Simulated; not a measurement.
System: BeS, space group F-43m (No. 216).

Starting cell:
```
CELL_PARAMETERS angstrom
0.00000 2.42500 2.42500
2.42500 0.00000 2.42500
2.42500 2.42500 0.00000
ATOMIC_POSITIONS crystal
Be 0.00000 0.00000 0.00000
S 0.75000 0.75000 0.75000
```

Computed with an electronic-structure code: biaxial strain in the xy plane and strain along z of a crystal, fractional coordinates fixed, by plane-wave density functional theory with PAW datasets, free energies less that of the undisturbed cell, pressure positive in compression. Level: PBE, no spin polarisation.

```json
{"setting": "wave cutoff", "value": "420 eV"}
{"setting": "k mesh", "value": "8×8×8"}
{"setting": "occupations", "value": "Gaussian"}
{"setting": "smearing width", "value": "0.05 eV"}
{"setting": "k shift", "value": "(0, 0, 0) (mesh steps)"}
{"setting": "start", "value": "as given"}
```

What does the calculation give for the map of the energy change and pressure over strain zz and strain xx = yy? The grid: strain zz −0.03, −0.015, 0, 0.015, 0.03 ; strain xx = yy −0.03, −0.015, 0, 0.015, 0.03.

At the origin a neighbouring grid point lies 0.44 meV/atom lower, so the given structure isn't at the minimum of this landscape. The energy change is least, −0.44 meV/atom, at strain zz of 0.015 and strain xx = yy of 0, and largest, 50.68 meV/atom, at strain zz of −0.03 and strain xx = yy of −0.03. Near the origin the softest direction lies along strain zz, turned by about 21° so that strain xx = yy takes the opposite sign; the curvature across the valley is 4.4 times that along it. The pressure is least, −5.87 GPa, at strain zz of 0.03 and strain xx = yy of 0.03, and largest, 12.24 GPa, at strain zz of −0.03 and strain xx = yy of −0.03.

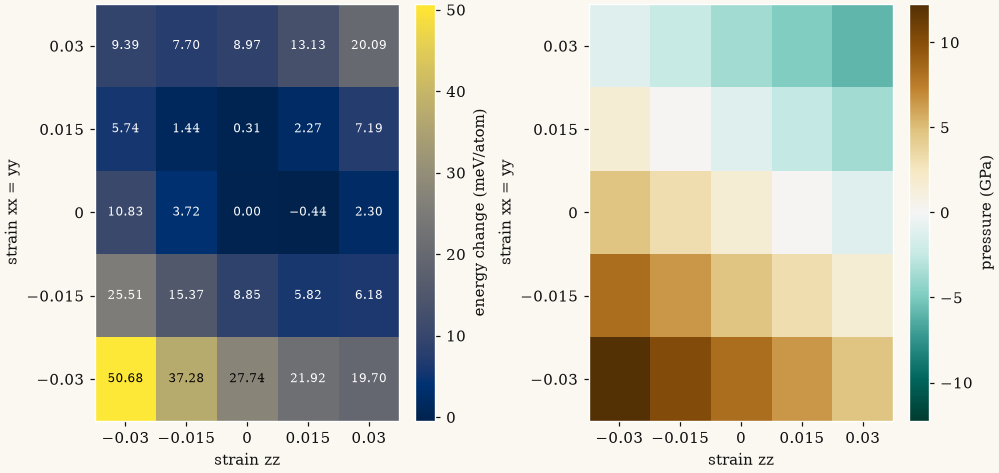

Caveats: reference crystal is not relaxed.

Time and hardware: 25 of the runs behind this (PBE single point; inputs of 2 atoms) took 0.66 to 1.2 s of wall time each (median 1.1 s), on one thread (processor not recorded). The program was a development build.
